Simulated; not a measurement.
# Molecular dynamics, with input and output: AgCl (part 3 of 3)

Continued. System: AgCl (Fm-3m, 16 atoms in the cell). Method: DFT, PBEsol, plane waves, PAW, no spin polarisation; cutoff 420 eV, 2×2×2 k-mesh, Fermi–Dirac smearing of 0.02 eV. The structure derives from an entry of the Crystallography Open Database. The geometry comes from this level: r2SCAN. It belongs to a series of runs on one base structure; here: NVT, Langevin thermostat at 200 K.

Geometry of the input (Å; fractional positions):
```
0.0000  5.5463  5.5463
5.5463  0.0000  5.5463
5.5463  5.5463  0.0000
Ag 0.0000  0.0000  0.0000
Cl 0.2500  0.2500  0.2500
Ag -0.0000  0.0000  0.5000
Cl 0.2500  0.2500  0.7500
Ag -0.0000  0.5000  0.0000
Cl 0.2500  0.7500  0.2500
Ag -0.0000  0.5000  0.5000
Cl 0.2500  0.7500  0.7500
Ag 0.5000  -0.0000  0.0000
Cl 0.7500  0.2500  0.2500
Ag 0.5000  0.0000  0.5000
Cl 0.7500  0.2500  0.7500
Ag 0.5000  0.5000  0.0000
Cl 0.7500  0.7500  0.2500
Ag 0.5000  0.5000  0.5000
Cl 0.7500  0.7500  0.7500
```

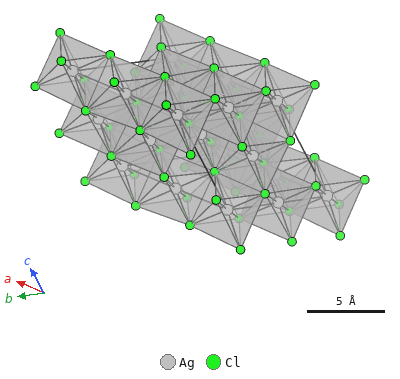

The geometry at step 15 of the log (polyhedral view of the cell of the calculation, seen at an oblique angle; polyhedra are completed across the faces of the cell).

**Trajectory as extended XYZ, continued**
```
16
Lattice="0.0000 5.5463 5.5463 5.5463 0.0000 5.5463 5.5463 5.5463 0.0000" Properties=species:S:1:pos:R:3:forces:R:3 step=10 time_fs=20.0 energy=-68670.12427 temperature=196.1
Ag    0.0164    0.0185    0.0082    0.0098  -0.0610  -0.0493
Cl    2.8473    2.8202    2.7209   -0.1990   0.0166   0.0864
Ag    2.7900    2.7573   -0.0214   -0.0396   0.0600  -0.0016
Cl    5.5665    5.5705    2.7237   -0.0461   0.0981   0.0521
Ag    2.7129    0.0366    2.7587    0.1249  -0.0183   0.0057
Cl    5.5308    2.7675    5.5096    0.0208   0.1483   0.1012
Ag    5.5365    2.7693    2.7789    0.0299   0.0021   0.0257
Cl    8.3560    5.5763    5.5154   -0.0857  -0.0984  -0.0520
Ag   -0.0305    2.7630    2.7897    0.0382   0.0754   0.0041
Cl    2.7953    5.5897    5.5545    0.0281  -0.1480   0.0449
Ag    2.7709    5.5714    2.7826    0.0032  -0.0441  -0.0167
Cl    5.5299    8.2806    5.6243    0.1102   0.0102  -0.2040
Ag    2.7604    2.7118    5.5425   -0.0124   0.1157  -0.0349
Cl    5.5987    5.5721    8.3671   -0.0892  -0.2314  -0.0360
Ag    5.5550    5.5191    5.5224    0.0056  -0.0044   0.0544
Cl    8.2898    8.3039    8.3085    0.1014   0.0793   0.0200
16
Lattice="0.0000 5.5463 5.5463 5.5463 0.0000 5.5463 5.5463 5.5463 0.0000" Properties=species:S:1:pos:R:3:forces:R:3 step=11 time_fs=22.0 energy=-68670.11569 temperature=193.2
Ag    0.0176    0.0203    0.0092    0.0124  -0.0676  -0.0549
Cl    2.8572    2.8254    2.7181   -0.2216   0.0122   0.0927
Ag    2.7905    2.7559   -0.0252   -0.0412   0.0643   0.0028
Cl    5.5641    5.5738    2.7185   -0.0409   0.1077   0.0560
Ag    2.7067    0.0413    2.7571    0.1330  -0.0187   0.0054
Cl    5.5302    2.7677    5.5076    0.0231   0.1596   0.1113
Ag    5.5353    2.7678    2.7791    0.0369   0.0026   0.0281
Cl    8.3588    5.5768    5.5130   -0.0982  -0.1027  -0.0573
Ag   -0.0320    2.7616    2.7886    0.0394   0.0835   0.0075
Cl    2.7990    5.5926    5.5529    0.0280  -0.1591   0.0563
Ag    2.7711    5.5749    2.7840    0.0001  -0.0498  -0.0198
Cl    5.5260    8.2781    5.6306    0.1252   0.0074  -0.2251
Ag    2.7601    2.7056    5.5432   -0.0167   0.1254  -0.0381
Cl    5.6019    5.5731    8.3734   -0.0936  -0.2524  -0.0406
Ag    5.5560    5.5165    5.5187    0.0066  -0.0017   0.0603
Cl    8.2849    8.3035    8.3085    0.1076   0.0892   0.0154
16
Lattice="0.0000 5.5463 5.5463 5.5463 0.0000 5.5463 5.5463 5.5463 0.0000" Properties=species:S:1:pos:R:3:forces:R:3 step=12 time_fs=24.0 energy=-68670.10713 temperature=197.5
Ag    0.0191    0.0219    0.0103    0.0134  -0.0733  -0.0606
Cl    2.8668    2.8310    2.7167   -0.2436   0.0087   0.0974
Ag    2.7905    2.7544   -0.0285   -0.0419   0.0688   0.0072
Cl    5.5615    5.5778    2.7133   -0.0361   0.1162   0.0591
Ag    2.7004    0.0462    2.7552    0.1414  -0.0193   0.0054
Cl    5.5300    2.7689    5.5061    0.0257   0.1683   0.1205
Ag    5.5339    2.7663    2.7788    0.0452   0.0029   0.0311
Cl    8.3604    5.5777    5.5104   -0.1085  -0.1079  -0.0617
Ag   -0.0331    2.7603    2.7871    0.0398   0.0921   0.0113
Cl    2.8020    5.5954    5.5514    0.0292  -0.1688   0.0670
Ag    2.7717    5.5787    2.7847   -0.0045  -0.0554  -0.0224
Cl    5.5219    8.2762    5.6364    0.1380   0.0034  -0.2449
Ag    2.7602    2.6993    5.5441   -0.0209   0.1356  -0.0410
Cl    5.6040    5.5738    8.3801   -0.0964  -0.2717  -0.0451
Ag    5.5569    5.5136    5.5152    0.0068   0.0024   0.0660
Cl    8.2798    8.3033    8.3084    0.1125   0.0979   0.0107
16
Lattice="0.0000 5.5463 5.5463 5.5463 0.0000 5.5463 5.5463 5.5463 0.0000" Properties=species:S:1:pos:R:3:forces:R:3 step=13 time_fs=26.0 energy=-68670.09791 temperature=202.8
Ag    0.0213    0.0233    0.0116    0.0134  -0.0784  -0.0672
Cl    2.8762    2.8371    2.7161   -0.2652   0.0048   0.1021
Ag    2.7908    2.7525   -0.0313   -0.0429   0.0747   0.0111
Cl    5.5589    5.5816    2.7079   -0.0315   0.1260   0.0644
Ag    2.6937    0.0510    2.7532    0.1507  -0.0194   0.0070
Cl    5.5303    2.7701    5.5043    0.0286   0.1774   0.1296
Ag    5.5323    2.7653    2.7781    0.0542   0.0010   0.0350
Cl    8.3620    5.5793    5.5087   -0.1194  -0.1152  -0.0681
Ag   -0.0343    2.7589    2.7858    0.0399   0.1007   0.0147
Cl    2.8046    5.5987    5.5511    0.0328  -0.1791   0.0756
Ag    2.7729    5.5829    2.7848   -0.0104  -0.0612  -0.0234
Cl    5.5177    8.2750    5.6420    0.1501  -0.0027  -0.2644
Ag    2.7608    2.6931    5.5451   -0.0251   0.1465  -0.0439
Cl    5.6061    5.5734    8.3874   -0.0991  -0.2885  -0.0504
Ag    5.5583    5.5106    5.5120    0.0067   0.0068   0.0714
Cl    8.2741    8.3030    8.3082    0.1175   0.1066   0.0067
16
Lattice="0.0000 5.5463 5.5463 5.5463 0.0000 5.5463 5.5463 5.5463 0.0000" Properties=species:S:1:pos:R:3:forces:R:3 step=14 time_fs=28.0 energy=-68670.08853 temperature=185.2
Ag    0.0243    0.0240    0.0129    0.0123  -0.0833  -0.0730
Cl    2.8848    2.8431    2.7164   -0.2849   0.0013   0.1061
Ag    2.7912    2.7501   -0.0336   -0.0437   0.0814   0.0146
Cl    5.5571    5.5857    2.7027   -0.0294   0.1344   0.0699
Ag    2.6867    0.0549    2.7515    0.1611  -0.0188   0.0096
Cl    5.5301    2.7712    5.5028    0.0334   0.1867   0.1377
Ag    5.5310    2.7643    2.7776    0.0623  -0.0011   0.0386
Cl    8.3639    5.5806    5.5071   -0.1303  -0.1240  -0.0750
Ag   -0.0357    2.7579    2.7846    0.0404   0.1091   0.0182
Cl    2.8073    5.6018    5.5519    0.0375  -0.1878   0.0828
Ag    2.7747    5.5867    2.7850   -0.0162  -0.0671  -0.0239
Cl    5.5139    8.2737    5.6474    0.1606  -0.0095  -0.2826
Ag    2.7622    2.6873    5.5464   -0.0301   0.1564  -0.0474
Cl    5.6088    5.5728    8.3956   -0.1021  -0.3040  -0.0568
Ag    5.5600    5.5073    5.5097    0.0068   0.0118   0.0759
Cl    8.2685    8.3021    8.3071    0.1225   0.1146   0.0052
16
Lattice="0.0000 5.5463 5.5463 5.5463 0.0000 5.5463 5.5463 5.5463 0.0000" Properties=species:S:1:pos:R:3:forces:R:3 step=15 time_fs=30.0 energy=-68670.07949 temperature=190.7
Ag    0.0275    0.0252    0.0141    0.0101  -0.0893  -0.0780
Cl    2.8923    2.8488    2.7160   -0.3024  -0.0003   0.1106
Ag    2.7911    2.7470   -0.0353   -0.0424   0.0882   0.0169
Cl    5.5559    5.5903    2.6980   -0.0309   0.1409   0.0743
Ag    2.6802    0.0588    2.7498    0.1715  -0.0182   0.0130
Cl    5.5295    2.7725    5.5011    0.0372   0.1939   0.1454
Ag    5.5299    2.7634    2.7775    0.0689  -0.0019   0.0402
Cl    8.3649    5.5811    5.5048   -0.1383  -0.1328  -0.0807
Ag   -0.0377    2.7575    2.7831    0.0412   0.1170   0.0228
Cl    2.8102    5.6043    5.5538    0.0422  -0.1953   0.0867
Ag    2.7769    5.5900    2.7851   -0.0215  -0.0723  -0.0239
Cl    5.5111    8.2724    5.6524    0.1690  -0.0151  -0.2995
Ag    2.7639    2.6809    5.5481   -0.0358   0.1660  -0.0514
Cl    5.6116    5.5730    8.4033   -0.1035  -0.3193  -0.0616
Ag    5.5618    5.5035    5.5081    0.0067   0.0185   0.0795
Cl    8.2632    8.3018    8.3058    0.1280   0.1200   0.0058
16
Lattice="0.0000 5.5463 5.5463 5.5463 0.0000 5.5463 5.5463 5.5463 0.0000" Properties=species:S:1:pos:R:3:forces:R:3 step=16 time_fs=32.0 energy=-68670.07050 temperature=196.4
Ag    0.0310    0.0267    0.0150    0.0075  -0.0951  -0.0833
Cl    2.8991    2.8546    2.7140   -0.3187  -0.0018   0.1149
Ag    2.7909    2.7434   -0.0369   -0.0399   0.0948   0.0190
Cl    5.5550    5.5948    2.6933   -0.0348   0.1487   0.0774
Ag    2.6738    0.0629    2.7481    0.1823  -0.0174   0.0164
Cl    5.5291    2.7745    5.4981    0.0386   0.1980   0.1542
Ag    5.5293    2.7624    2.7775    0.0735  -0.0029   0.0411
Cl    8.3654    5.5817    5.5023   -0.1434  -0.1417  -0.0855
Ag   -0.0399    2.7572    2.7818    0.0420   0.1246   0.0267
Cl    2.8132    5.6061    5.5562    0.0459  -0.2025   0.0879
Ag    2.7795    5.5931    2.7849   -0.0274  -0.0761  -0.0231
Cl    5.5096    8.2710    5.6573    0.1758  -0.0197  -0.3161
Ag    2.7655    2.6736    5.5498   -0.0405   0.1773  -0.0550
Cl    5.6142    5.5732    8.4098   -0.1032  -0.3340  -0.0643
Ag    5.5633    5.4994    5.5065    0.0065   0.0259   0.0829
Cl    8.2579    8.3028    8.3055    0.1357   0.1219   0.0066
16
Lattice="0.0000 5.5463 5.5463 5.5463 0.0000 5.5463 5.5463 5.5463 0.0000" Properties=species:S:1:pos:R:3:forces:R:3 step=17 time_fs=34.0 energy=-68670.06162 temperature=188.5
Ag    0.0347    0.0272    0.0154    0.0047  -0.0995  -0.0870
Cl    2.9058    2.8605    2.7122   -0.3350  -0.0036   0.1175
Ag    2.7911    2.7393   -0.0390   -0.0379   0.1020   0.0213
Cl    5.5541    5.5991    2.6890   -0.0386   0.1573   0.0782
Ag    2.6676    0.0668    2.7465    0.1926  -0.0165   0.0201
Cl    5.5286    2.7764    5.4938    0.0408   0.2006   0.1646
Ag    5.5292    2.7613    2.7771    0.0771  -0.0040   0.0422
Cl    8.3657    5.5826    5.5001   -0.1472  -0.1534  -0.0898
Ag   -0.0417    2.7565    2.7808    0.0425   0.1319   0.0293
Cl    2.8166    5.6075    5.5588    0.0473  -0.2087   0.0876
Ag    2.7819    5.5959    2.7846   -0.0338  -0.0787  -0.0221
Cl    5.5090    8.2686    5.6622    0.1804  -0.0225  -0.3320
Ag    2.7668    2.6659    5.5512   -0.0435   0.1896  -0.0586
Cl    5.6158    5.5726    8.4159   -0.1012  -0.3484  -0.0662
Ag    5.5644    5.4953    5.5052    0.0072   0.0320   0.0860
Cl    8.2526    8.3043    8.3047    0.1447   0.1219   0.0089
16
Lattice="0.0000 5.5463 5.5463 5.5463 0.0000 5.5463 5.5463 5.5463 0.0000" Properties=species:S:1:pos:R:3:forces:R:3 step=18 time_fs=36.0 energy=-68670.05337 temperature=168.9
Ag    0.0384    0.0274    0.0160    0.0012  -0.1041  -0.0899
Cl    2.9115    2.8662    2.7110   -0.3465  -0.0050   0.1201
Ag    2.7915    2.7350   -0.0414   -0.0364   0.1110   0.0243
Cl    5.5528    5.6044    2.6857   -0.0409   0.1609   0.0790
Ag    2.6616    0.0704    2.7442    0.2019  -0.0156   0.0257
Cl    5.5289    2.7768    5.4900    0.0420   0.2061   0.1723
Ag    5.5296    2.7598    2.7762    0.0779  -0.0039   0.0441
Cl    8.3665    5.5831    5.4980   -0.1514  -0.1659  -0.0952
Ag   -0.0433    2.7558    2.7795    0.0433   0.1400   0.0316
Cl    2.8197    5.6091    5.5617    0.0481  -0.2166   0.0873
Ag    2.7841    5.5983    2.7842   -0.0400  -0.0819  -0.0215
Cl    5.5082    8.2653    5.6661    0.1842  -0.0228  -0.3446
Ag    2.7678    2.6585    5.5528   -0.0453   0.2010  -0.0628
Cl    5.6169    5.5716    8.4216   -0.0993  -0.3617  -0.0688
Ag    5.5649    5.4918    5.5045    0.0094   0.0351   0.0881
Cl    8.2476    8.3048    8.3034    0.1518   0.1233   0.0104
16
Lattice="0.0000 5.5463 5.5463 5.5463 0.0000 5.5463 5.5463 5.5463 0.0000" Properties=species:S:1:pos:R:3:forces:R:3 step=19 time_fs=38.0 energy=-68670.04637 temperature=175.2
Ag    0.0420    0.0277    0.0167   -0.0028  -0.1091  -0.0919
Cl    2.9158    2.8719    2.7103   -0.3499  -0.0054   0.1234
Ag    2.7916    2.7307   -0.0441   -0.0341   0.1204   0.0284
Cl    5.5516    5.6108    2.6830   -0.0429   0.1577   0.0792
Ag    2.6557    0.0741    2.7414    0.2112  -0.0151   0.0321
Cl    5.5306    2.7772    5.4884    0.0410   0.2124   0.1746
Ag    5.5310    2.7580    2.7751    0.0738  -0.0027   0.0468
Cl    8.3674    5.5834    5.4952   -0.1554  -0.1774  -0.1003
Ag   -0.0452    2.7549    2.7777    0.0449   0.1497   0.0345
Cl    2.8228    5.6107    5.5643    0.0483  -0.2255   0.0882
Ag    2.7861    5.6002    2.7838   -0.0459  -0.0862  -0.0219
Cl    5.5074    8.2618    5.6688    0.1868  -0.0219  -0.3535
Ag    2.7688    2.6513    5.5545   -0.0461   0.2116  -0.0677
Cl    5.6176    5.5706    8.4275   -0.0981  -0.3724  -0.0718
Ag    5.5647    5.4888    5.5045    0.0127   0.0374   0.0895
Cl    8.2431    8.3037    8.3022    0.1566   0.1265   0.0105
16
Lattice="0.0000 5.5463 5.5463 5.5463 0.0000 5.5463 5.5463 5.5463 0.0000" Properties=species:S:1:pos:R:3:forces:R:3 step=20 time_fs=40.0 energy=-68670.04028 temperature=160.1
Ag    0.0452    0.0285    0.0175   -0.0068  -0.1142  -0.0944
Cl    2.9191    2.8777    2.7107   -0.3485  -0.0050   0.1253
Ag    2.7917    2.7266   -0.0469   -0.0307   0.1300   0.0329
Cl    5.5510    5.6181    2.6800   -0.0465   0.1505   0.0788
Ag    2.6498    0.0778    2.7388    0.2214  -0.0147   0.0381
Cl    5.5325    2.7781    5.4881    0.0396   0.2179   0.1740
Ag    5.5326    2.7564    2.7739    0.0668  -0.0007   0.0500
Cl    8.3677    5.5830    5.4924   -0.1583  -0.1895  -0.1043
Ag   -0.0474    2.7542    2.7755    0.0465   0.1609   0.0381
Cl    2.8264    5.6124    5.5667    0.0478  -0.2327   0.0894
Ag    2.7878    5.6018    2.7838   -0.0516  -0.0904  -0.0227
Cl    5.5078    8.2581    5.6711    0.1860  -0.0198  -0.3610
Ag    2.7697    2.6446    5.5561   -0.0462   0.2210  -0.0727
Cl    5.6177    5.5705    8.4336   -0.0974  -0.3825  -0.0736
Ag    5.5641    5.4860    5.5046    0.0165   0.0397   0.0907
Cl    8.2385    8.3023    8.3003    0.1613   0.1296   0.0115
```

Run time: the PBEsol dynamics run behind this (16 atoms in its input) needed 85 s of wall time on 4 threads of Arm Neoverse V1, with a peak memory of 1.3 GiB. The command was `dft run input.yaml --threads 4 --pin off --max-ram 3686MiB --backend cpu --events-out ev --progress --plain --runs-dir out`. The host was shared, so the time is rough. The program was a development build.
